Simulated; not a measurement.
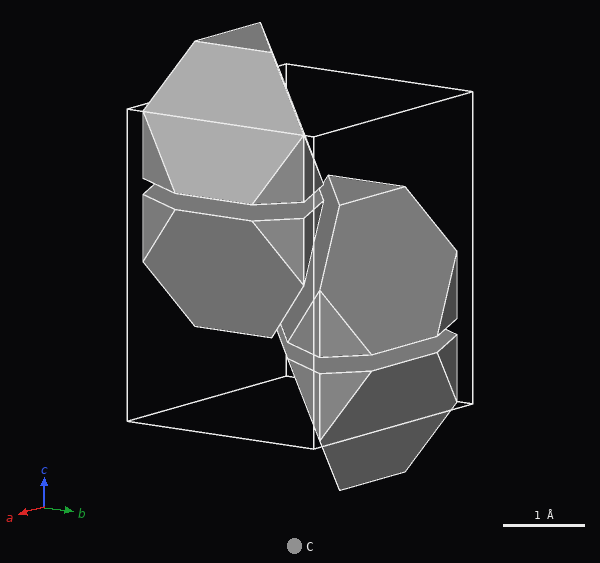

Computed Voronoi cells of the atoms in the unit cell of C (space group P6_3/mmc (No. 194), a = 2.499 Å, b = 2.499 Å, c = 4.161 Å, α = 90.00°, β = 90.00°, γ = 120.00°), coloured by the element inside, shrunk a little to part them. Source: the geometry relaxed with DFT PBEsol, scalar-relativistic, plane waves, PAW.

| site | Wyckoff | x | y | z |
| --- | --- | --- | --- | --- |
| C | 4f | 0.3333 | 0.6667 | 0.0628 |

Question: What share of the volume falls to each element, and how large are the cells?

Answer: C: 5.6 Å³ per atom, 100 % of the volume. The partition uses no radii, so it reflects positions alone and not ionic sizes.

A run of the PBEsol cell relaxation behind this (4 atoms in its input) took 2.9 s of wall time on one thread of Arm Neoverse V2, with a peak memory of 0.28 GiB. The host was shared, and the program was a development build.
